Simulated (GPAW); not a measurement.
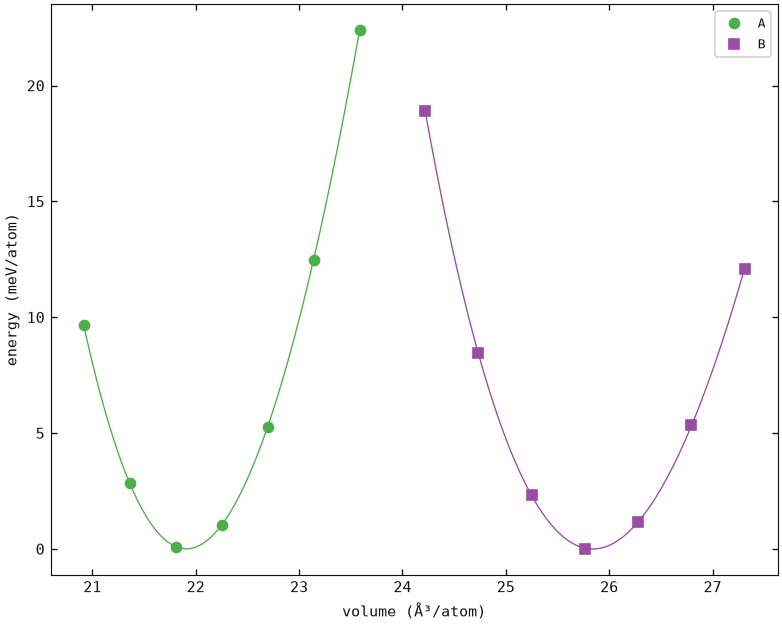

The figure compares two calculations of the energy against volume, each curve from its own zero. The first is for CaSi₂, space group P-3m1 (No. 164).

The cell holds 3 atoms.

Calculation (GPAW 26.7.0): PAW DFT in plane waves, on a grid or in atomic orbitals, no spin polarisation; energies at scaled volumes of the given cell, shape and fractions fixed, counted from the fit's minimum, third-order Birch-Murnaghan fit. Level: PBE.

- k mesh: 8×8×5
- occupations: Fermi–Dirac
- smearing width: 0.05 eV
- potentials: GPAW PAW data sets (gpaw data 1.2.1)
- wave cutoff: 600 eV
- program settings: basis pw

In the second, Ca is replaced by Ba on all its sites, which gives BaSi₂ in the same structure.

> Which of A and B is the second calculation, and what did the change do?

B. The equilibrium volume rises from 21.91 to 25.84 Å³/atom (+18 %) and the bulk modulus falls from 63.5 to 52.1 GPa (−18 %).

For both, limits of the calculation: shape and atomic fractions are frozen while scaling, which makes layered, chain and framework solids too stiff.

V0 and the bulk modulus come from third-order Birch–Murnaghan fits.

Of two timed runs behind this (PBE equation of state; inputs of 3 atoms), the shorter took 2.9 min of wall time and the longer 3.8 min, on one thread of Arm Neoverse V1 or Arm Neoverse V2. The hosts were shared, so the times are rough.
